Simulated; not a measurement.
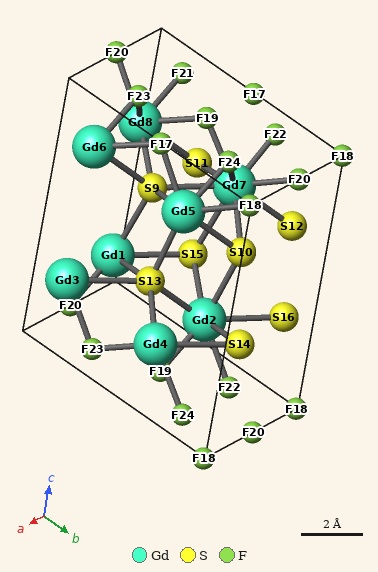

Crystalline GdSF (set up in P1), before the relaxation. Style: ball-and-stick. Shown: the cell of the calculation, slightly off an axis.

All numbers below come from an electronic-structure code, DFT PBEsol+U, scalar-relativistic, plane waves, PAW.

The input:
```yaml
crystal:
  lattice:
    - [-7.5878783373, 0.0, 0.0]
    - [0.0, -7.5878783373, 0.0]
    - [3.7939391686, 3.7939391686, 6.818630261]
  atoms:
    - { symbol: Gd, position: [0.3652628123, 0.1134862043, 0.231264954], spin: 7.58 }
    - { symbol: Gd, position: [0.3702224094, 0.6180420205, 0.2311952049], spin: 7.58 }
    - { symbol: Gd, position: [0.8732272415, 0.1191498393, 0.2368561995], spin: 7.58 }
    - { symbol: Gd, position: [0.8725147323, 0.6053271928, 0.2257230056], spin: 7.58 }
    - { symbol: Gd, position: [0.8769797502, 0.6255023634, 0.7621389189], spin: 7.58 }
    - { symbol: Gd, position: [0.8899471301, 0.1386890559, 0.776212026], spin: 7.58 }
    - { symbol: Gd, position: [0.3782479159, 0.6466293667, 0.7788479385], spin: 7.58 }
    - { symbol: Gd, position: [0.3887604407, 0.1376153622, 0.7743360067], spin: 7.58 }
    - { symbol: S, position: [0.564102405, 0.326691421, 0.644087722] }
    - { symbol: S, position: [0.5716778841, 0.8192674943, 0.6383363247] }
    - { symbol: S, position: [0.0687607363, 0.3208787074, 0.6428900327] }
    - { symbol: S, position: [0.0687767985, 0.8386772241, 0.6530073358] }
    - { symbol: S, position: [0.6774757222, 0.4436715963, 0.3565183557] }
    - { symbol: S, position: [0.6858049687, 0.9391281691, 0.3566729138] }
    - { symbol: S, position: [0.1638112279, 0.4192028187, 0.3497359215] }
    - { symbol: S, position: [0.1852030864, 0.9265837967, 0.3602915636] }
    - { symbol: F, position: [-0.0024650394, 0.5052474621, -0.0061485383] }
    - { symbol: F, position: [0.0033395785, -0.0063517507, -0.0042215456] }
    - { symbol: F, position: [0.5026184417, 0.5028457174, -0.0030083046] }
    - { symbol: F, position: [0.4932693103, 0.0020613123, 0.0028768705] }
    - { symbol: F, position: [0.2394824323, 0.2382374922, -0.0110229834] }
    - { symbol: F, position: [0.2498698407, 0.7485109199, 0.0050322381] }
    - { symbol: F, position: [0.7416984003, 0.2486469747, 0.0027870742] }
    - { symbol: F, position: [0.7588427168, 0.75291216, -0.0003033436] }
basis:
  ecutwfc: 420
  xc_grid: 2
kpoints:
  mp_grid: { grid: [2, 2, 2], shift: [0.0, 0.0, 0.0] }
hamiltonian:
  xc: pbesol
  hubbard: { sites: [{ species: Gd, l: f, u_eff: 3.0 }] }
scf:
  occupations: { method: gaussian, width: 0.02 }
  lower_state_search: "off"
output:
  forces: true
  stress: false
  eigenvalues: true
  populations: true
magnetization:
  spin_polarized: true
relax:
  adjacent_minimum: "off"
  f_tol: 0.03
  max_steps: 25
```

Command:
```bash
dft run input.yaml --threads 8 --pin off --max-ram 14336MiB --backend cpu --events-out ev --progress --plain --runs-dir out
```

What does the optimiser find from here?

Answer. The atom that moves furthest is S12 (0.12 Å roughly along [0 −3 −2]). By element the largest moves are S 0.12 Å, Gd 0.11 Å, F 0.10 Å. The cell doesn't change. Among the contacts that change: Gd3–S15 2.677 → 2.819 Å, Gd4–S15 2.699 → 2.819 Å, Gd4–S14 2.933 → 2.818 Å, Gd2–F21 2.566 → 2.458 Å. Bond angles that change, for instance: Gd4–F23–Gd6 109.4° → 113.8°, Gd4–S12–Gd6 112.0° → 107.9°, Gd2–S13–Gd4 88.5° → 84.6°. The space group (tolerance 0.01 Å) goes from P1 (No. 1) to P4/nmm (No. 129). After 2 accepted moves (3 points after the start) the energy has fallen by 0.459 eV per cell of the calculation. The largest force component goes from 0.94 to 0.013 eV/Å. 1 step only repeated the SCF at the same geometry.

Step by step:

| step | E − E(0), meV/atom | largest force component, eV/Å | note |
| --- | --- | --- | --- |
| 0 | 0.00 | 0.9379 |  |
| 1 | -14.46 | 0.5135 |  |
| 2 | -19.14 | 0.0127 |  |
| 3 | -19.14 | 0.0126 | same geometry, SCF repeated |

After the run, drawn alike:

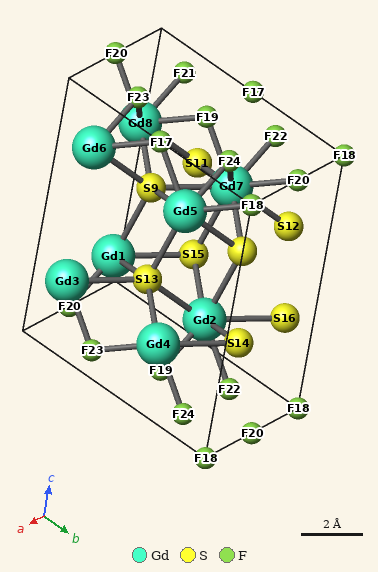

Time and hardware: the PBEsol+U relaxation behind this (24 atoms in its input) took 92 s of wall time on 8 threads of Arm Neoverse V1, with a peak memory of 3 GiB. The host was shared, so the time is rough. The program was a development build.
